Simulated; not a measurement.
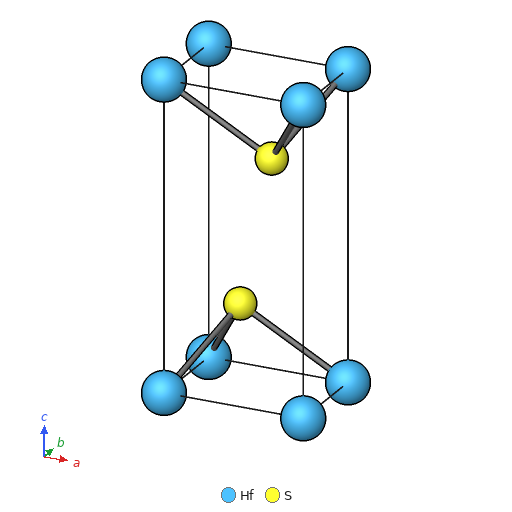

System: HfS₂, space group P-3m1 (No. 164). The picture shows the conventional cell.

Structure:
```
Hf S
1.0
     3.63966    0.00000    0.00000
    -1.81983    3.15204    0.00000
     0.00000    0.00000    6.05556
Hf S
1 2
Direct
  0.00000 0.00000 0.00000
  0.33333 0.66667 0.23605
  0.66667 0.33333 0.76395
```

Computed with an electronic-structure code: plane-wave DFT, no spin polarisation; energies at scaled volumes of the given cell, shape and fractions fixed, counted from the fit's minimum, third-order Birch-Murnaghan fit. Level: PBE.

- k mesh: 8×8×5
- occupations: Fermi–Dirac
- smearing width: 0.05 eV
- potentials: built-in PAW
- wave cutoff: 420 eV
- density cutoff: 1680 eV

Predict the energy and pressure against volume. The volume takes the values 21.77, 22.23, 22.69, 23.16, 23.62, 24.08, 24.55 Å³/atom.

A third-order Birch–Murnaghan fit gives V0 = 23.62 Å³/atom, B0 = 90.5 GPa and B′ = 4.0. The energy is 46.95 meV/atom at volume 21.77 Å³/atom and 9.64 meV/atom at 24.55 Å³/atom; the lowest computed point is at volume 23.62 Å³/atom (0.00 meV/atom), in a single well. The pressure falls from 8.70 GPa at volume 21.77 Å³/atom to −3.23 GPa at 24.55 Å³/atom, and changes sign near 23.62 Å³/atom.

| volume (Å³/atom) | energy (meV/atom) | pressure (GPa) |
| --- | --- | --- |
| 21.77 | 46.95 | 8.70 |
| 22.23 | 25.50 | 6.19 |
| 22.69 | 10.94 | 3.92 |
| 23.16 | 2.64 | 1.86 |
| 23.62 | 0.00 | 0.00 |
| 24.08 | 2.50 | −1.69 |
| 24.55 | 9.64 | −3.23 |

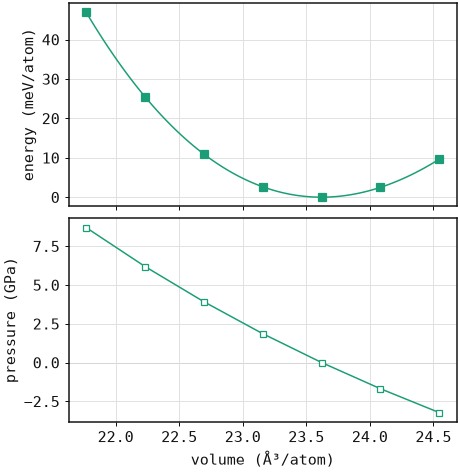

Caveats: the atomic fractions, and in a volume scan the shape, are frozen while scaling, which makes layered, chain and framework solids too stiff.

A run of the PBE equation of state behind this (3 atoms in its input) took 24 s of wall time on one thread of Intel Xeon at 2.3 GHz. The host was shared, and the program was a development build.
